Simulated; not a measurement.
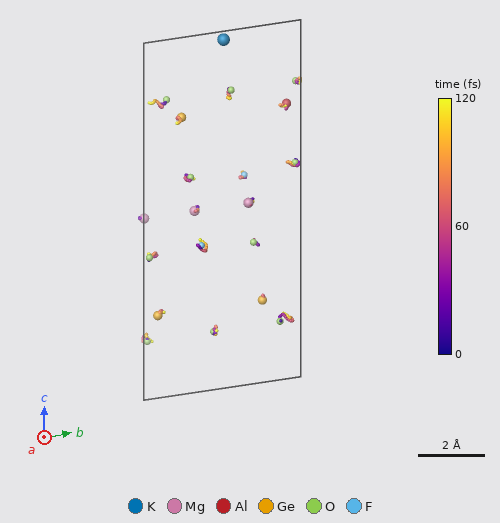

Molecular dynamics of a 20-atom cell of KMg$_{3}$AlGe$_{3}$O$_{10}$F$_{2}$, 120 fs long. Dots mark each atom's position at evenly spaced times, coloured by time; spheres stand at the starting positions. Seen along the a axis in the reduced simulation cell.

Level of theory: DFT r2SCAN, scalar-relativistic, plane waves, PAW. Settings: plane-wave cutoff 500 eV; k-point mesh 2 × 2 × 1; Fermi-Dirac smearing 0.05 eV; low-accuracy preset; Langevin thermostat (NVT); set temperature 900 K; time step 1 fs; friction 0.05 per fs.

Input file:
```yaml
accuracy: low
crystal:
  lattice:
    - [5.574967, 0.0, 0.0]
    - [2.786612, 4.829874, 0.0]
    - [0.896776, 1.605423, 10.731781]
  atoms:
    - { symbol: K, position: [0.000149, 0.507934, 0.976648] }
    - { symbol: Mg, position: [0.660306, 0.666111, 0.509204] }
    - { symbol: Mg, position: [0.335485, 0.323124, 0.508969] }
    - { symbol: Mg, position: [0.003357, 0.002889, 0.50893] }
    - { symbol: Al, position: [0.333782, 0.908583, 0.771911] }
    - { symbol: Ge, position: [0.666209, 0.240906, 0.776522] }
    - { symbol: Ge, position: [0.667716, 0.089491, 0.231051] }
    - { symbol: Ge, position: [0.334128, 0.75505, 0.230874] }
    - { symbol: O, position: [0.410339, 0.144866, 0.832137] }
    - { symbol: O, position: [0.589634, 0.555871, 0.832179] }
    - { symbol: O, position: [0.577725, 0.867544, 0.163998] }
    - { symbol: O, position: [0.422766, 0.444682, 0.163016] }
    - { symbol: O, position: [0.335242, 0.964039, 0.602936] }
    - { symbol: O, position: [0.664592, 0.298498, 0.604649] }
    - { symbol: O, position: [0.668146, 0.036366, 0.396858] }
    - { symbol: O, position: [0.334676, 0.698014, 0.396706] }
    - { symbol: O, position: [0.00069, 0.966106, 0.831387] }
    - { symbol: O, position: [0.00066, 0.022509, 0.16341] }
    - { symbol: F, position: [0.000396, 0.63986, 0.589287] }
    - { symbol: F, position: [0.994003, 0.367558, 0.409327] }
basis:
  ecutwfc: 500.0
kpoints:
  mp_grid: { grid: [2, 2, 1] }
hamiltonian:
  xc: r2scan
scf:
  occupations: { method: fermi_dirac, width: 0.05 }
  lower_state_search: "off"
md:
  timestep: 1
  n_steps: 120
  ensemble: nvt_langevin
  temperature: 900.0
  initial_velocities: maxwell_boltzmann
  seed: 583319
  friction: 0.05
```

Run as
```bash
dft run input.yaml --threads 2 --pin off --max-ram 5120MiB --backend cpu --events-out ev --progress --plain --runs-dir out
```

How do the atoms move?

In the second half of the run the atoms are, in the root-mean-square, this far from where they began (common drift taken out): K 0.30 Å, F 0.30 Å, O 0.25 Å, Ge 0.17 Å, Al 0.15 Å, Mg 0.11 Å. The run lasts only 120 fs, too short to tell vibration from diffusion.

Limits of the set-up: the program's low-accuracy preset was used.

The r2SCAN dynamics run behind this (20 atoms in its input) took 20 min on 2 threads of Intel Xeon Platinum 8259CL (Skylake/Cascade Lake), with a peak memory of 1.2 GiB. The host was shared with other jobs. The program was a development build.
